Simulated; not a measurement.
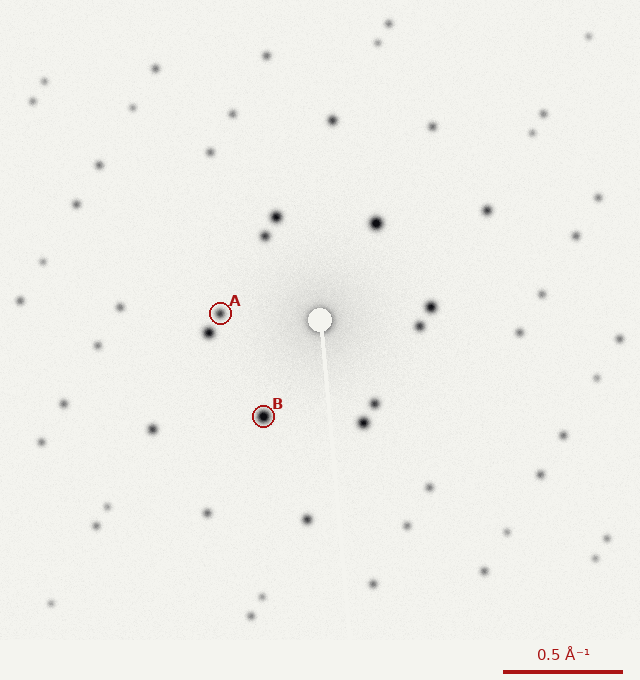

The pattern is a kinematic simulation for 100 kV electrons (no multiple scattering; isotropic B = 0.8 Å²). Two individuals of a reflection twin are superposed (a geometric construction: whether this twin forms is not tested). Crystal: Pt, space group P6_3/mmc (No. 194), a = 2.734 Å, c = 4.761 Å (hexagonal axes), zone axis [101]. Structure: coordinates from a relaxation with DFT r2SCAN, scalar-relativistic, plane waves, PAW.

In the first individual spot A is 0 -1 0 and spot B is 1 -1 -1.

Find the twin plane.

Answer. (1-1-1). The spot positions of the combined pattern are mirror-symmetric about the row through 1 -1 -1 (d = 2.120 Å), which both individuals share, while a single individual has only symmetry 2mm without that mirror line. Friedel's law adds a mirror line at right angles, along which no low-index reflection lies.

Which other reflections coincide?

Answer. Within the frame only the reflections of the common row coincide.

The r2SCAN cell relaxation behind this (2 atoms in its input) took 79 s of wall time on one thread (processor not recorded). The program was a development build.
